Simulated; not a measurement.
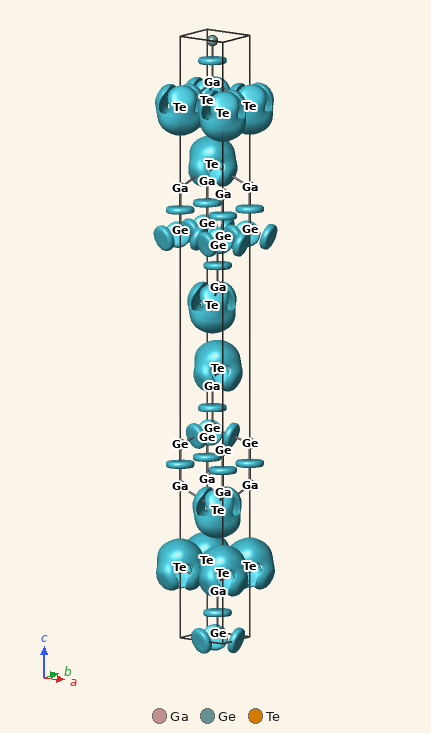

*GaGeTe. Isosurface of the electron localisation function at 0.6 (cyan), seen slightly off an axis. Core shells and regions of very low density are left out. Sticks mark near contacts.*

Space group R-3m; a structure from a database of computed crystals, not necessarily the ambient phase.

These are results of DFT PBEsol, scalar-relativistic, plane waves, PAW, not measurements.

```
CELL_PARAMETERS angstrom
4.04968 0.00000 0.00000
-2.02484 3.50713 0.00000
0.00000 0.00000 34.93175
ATOMIC_POSITIONS crystal
Ga 0.00000 0.00000 0.25226
Ga 0.66667 0.33333 0.58559
Ga 0.33333 0.66667 0.91893
Ga 0.66667 0.33333 0.08107
Ga 0.33333 0.66667 0.41441
Ga 0.00000 0.00000 0.74774
Ge 0.00000 0.00000 0.32188
Ge 0.66667 0.33333 0.65522
Ge 0.33333 0.66667 0.98855
Ge 0.66667 0.33333 0.01145
Ge 0.33333 0.66667 0.34478
Ge 0.00000 0.00000 0.67812
Te 0.00000 0.00000 0.11737
Te 0.66667 0.33333 0.45070
Te 0.33333 0.66667 0.78404
Te 0.66667 0.33333 0.21596
Te 0.33333 0.66667 0.54930
Te 0.00000 0.00000 0.88263
```

Q: Identify the bonds, lone pairs and shells in this picture.

A: At this value the surface marks out six regions between bonded Ga–Ge atoms (shared pairs), nine regions between bonded Ge–Ge atoms (shared pairs) and six regions on Te in which the atom's valence shell and bonds are merged, counted in one cell of 18 atoms. Regions shared between cells count once. Profiles from the grid: Ga–Ge (2.43 Å): the ELF peaks at about 0.75 between the atoms. Ge–Ge (2.47 Å): the ELF peaks at about 0.75 between the atoms: a shared electron pair.

Q: How much charge does the calculation move between the atoms?

A: Electrons move from Ga towards Te. Bader charges: Ga +0.48, Ge −0.06 and Te −0.43 e.

A run of the PBEsol single point behind this (6 atoms in its input) took 2.6 min of wall time on 2 threads of Intel Xeon Platinum 8488C (Sapphire Rapids), with a peak memory of 2.9 GiB. Launch command: `dft run input.yaml --threads 2 --pin off --max-ram 5120MiB --backend cpu --events-out ev --progress --plain --runs-dir out`. The host was shared with other jobs. The program was a development build.
